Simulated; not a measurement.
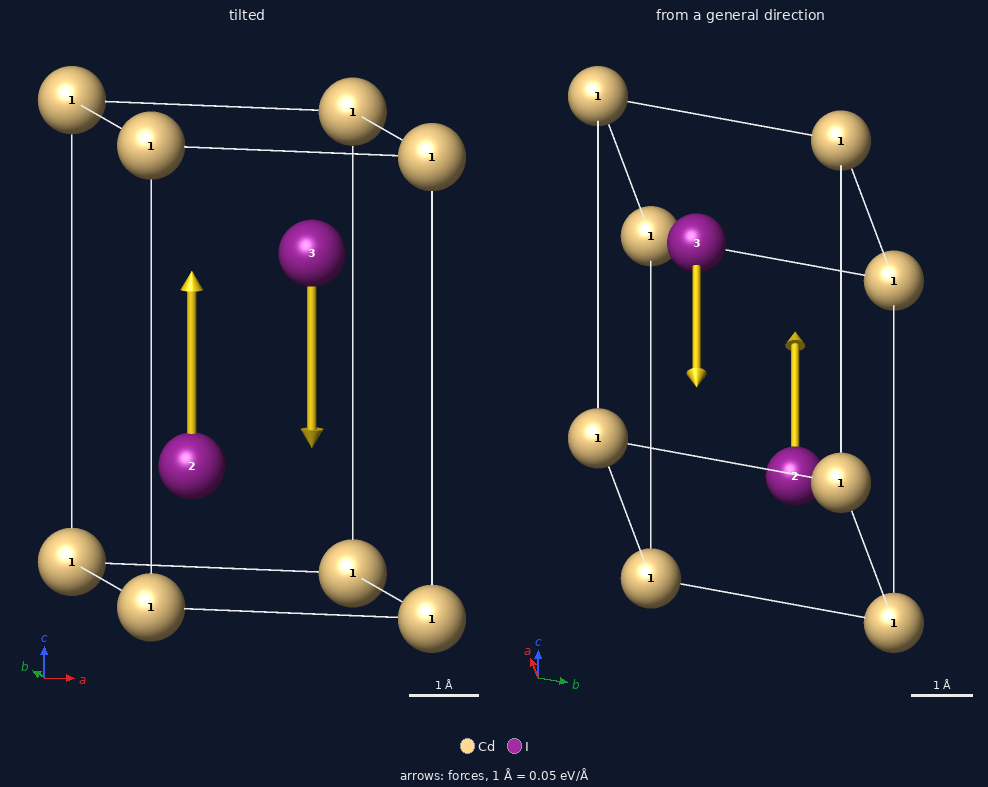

The image is a spheres-only drawing of a crystal, viewed slightly off an axis and from a general direction. The wireframe shows the simulation cell. The arrows are the computed forces on the atoms.

System: CdI2. Computational set-up: DFT PBE+D3(BJ), scalar-relativistic, plane waves, PAW, cutoff 420 eV, k-mesh 6×6×4, Gaussian smearing of 0.02 eV, no spin polarisation.

Could this be the end point of a relaxation?

No. The atoms still feel forces of up to about 0.12 eV/Å, above a usual threshold of 0.01 to 0.03 eV/Å.

Which atom has the biggest force on it?

I2 and I3, about 0.12 eV/Å.

The cell started as a structure as deposited in the Crystallography Open Database. Earlier steps of the study may have refined or changed the cell and positions. It went into a calculation with the program.

Run time: the PBE+D3(BJ) single point behind this (3 atoms in its input) needed 4.2 s on one thread of Intel Xeon Platinum 8375C (Ice Lake), with a peak memory of 0.43 GiB. The host was shared, and the program was a development build.
